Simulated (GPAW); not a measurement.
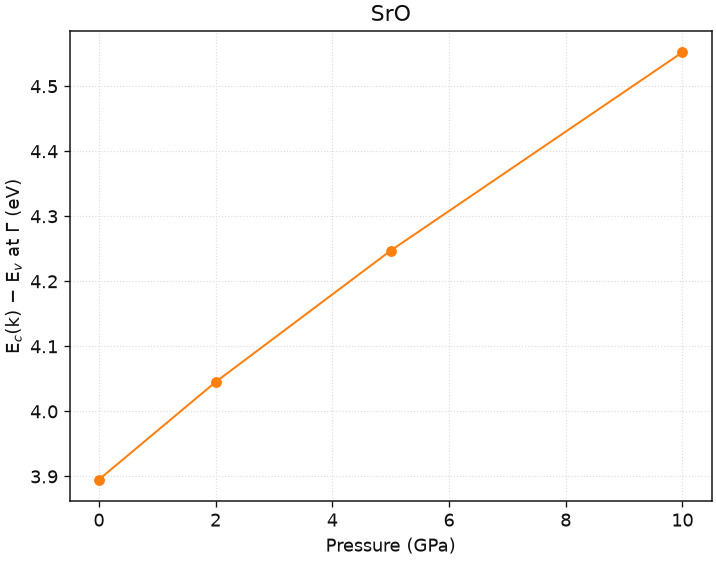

Lowest conduction level at Γ, counted from the valence-band top at Γ.

System: rocksalt SrO, space group Fm-3m (No. 225), 2 atoms in the primitive cell. Cell and atoms are relaxed at each pressure; at 0 GPa, cubic a = 5.133 Å. GPAW 26.7.0; PBEsol, PAW data sets generated in the run's folder for this functional, no spin polarisation, no spin-orbit coupling, 9×9×9 k mesh, 800 eV cutoff, Fermi-Dirac smearing of 0.05 eV.

### How does this level move from 0 GPa to 10 GPa?

Γ rises by 0.66 eV.

### What is the pressure coefficient?

A straight line through the points has a slope of +65 at Γ (meV per GPa).

The values:
```
pressure  Γ (eV)  volume (Å³/atom)
   0 GPa    3.89             16.90
   2 GPa    4.04             16.56
   5 GPa    4.25             16.11
  10 GPa    4.55             15.49
```

The smallest gap over all k points computed is 3.31, 3.29, 3.28 and 3.24 eV in turn; it lies up to 1.31 eV under the lowest value plotted. Later steps reuse the first step's grids. LDA, GGA and most meta-GGA functionals understate gaps. A mesh with an odd division misses points of the zone boundary, where a smaller gap can lie.

Time and hardware: 4 timed runs behind this (PBEsol cell relaxation; inputs of 2 atoms) took 17 to 54 s of wall time each, on one thread of Arm Neoverse V2. The hosts were shared with other jobs, which can slow a run.
